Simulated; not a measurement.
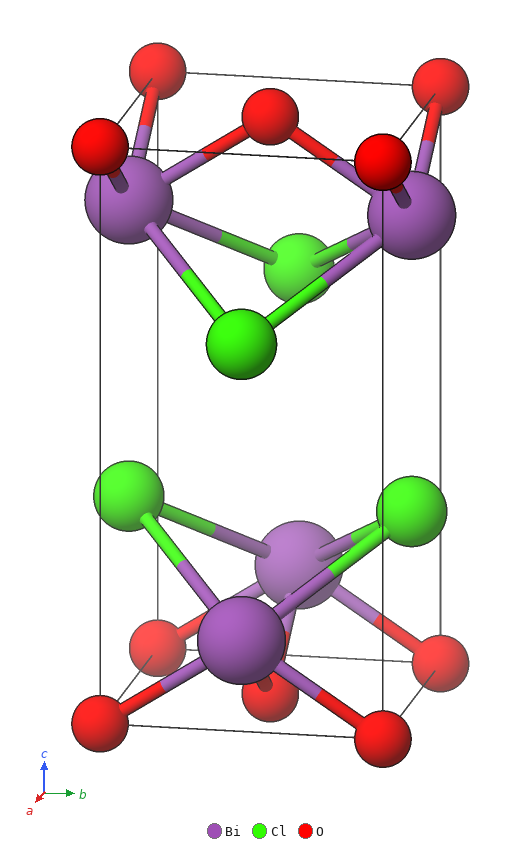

Crystal structure, ball-and-stick style, seen slightly off an axis. The conventional unit cell is drawn as a box. Cell: a = 3.91 Å, b = 3.91 Å, c = 8.11 Å, α = 90.00°, β = 90.00°, γ = 90.00°.

Starting structure: a structure as deposited in the Crystallography Open Database. Earlier steps of the study may have refined or changed the cell and positions. It was run through an electronic-structure code as a DFT input.

> In words:

The material is BiClO. Space group: P4/nmm (No. 129). Lattice: primitive tetragonal. This arrangement goes by the name PbFCl type. The cell has 6 atoms, namely 2 Bi, 2 Cl, 2 O. The coordination shell of Bi holds four Cl and four O (about 3.1 Å to Cl, 2.3 Å to O). The neighbours of Cl are four Bi at about 3.1 Å. Each O atom is coordinated by four Bi in a tetrahedral arrangement at about 2.3 Å. The contacts within bonding distance build BiClO layers parallel to (001).

Electronic-structure method: DFT PBE, scalar-relativistic, plane waves, PAW. Parameters: plane waves up to 420 eV, the zone sampled with 6×6×4 points, Gaussian smearing of 0.02 eV, no spin polarisation.

> What is the band gap, if any?

A semiconductor at this level, with a gap of 2.62 eV, indirect.

> How charged are the atoms, by the Bader scheme?

Bi +1.85 e; Cl -0.67 e; O -1.17 e.

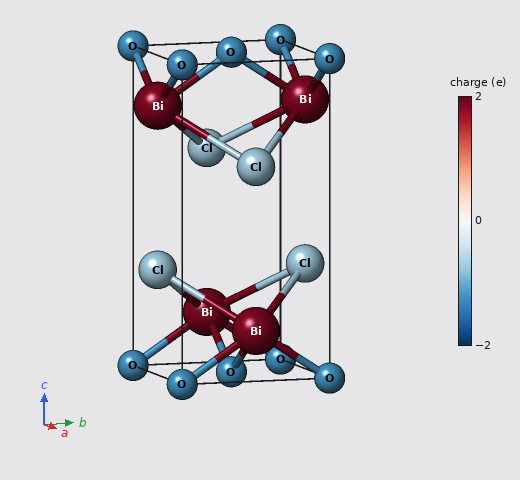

The atoms coloured by those charges. The run's cell of 6 atoms is drawn.

> Do the forces and the stress vanish for this geometry?

Yes. All forces vanish to within 0.01 eV/Å. The pressure is 0.0 GPa, close to zero.

A run of the PBE single point behind this (6 atoms in its input) took 2.2 min (wall time) on one thread of Arm Neoverse N1, with a peak memory of 0.65 GiB. Command: `dft run input.yaml --threads 1 --pin off --max-ram 2560MiB --backend cpu --events-out ev --progress --plain --runs-dir out`. The host was shared, and the program was a development build.
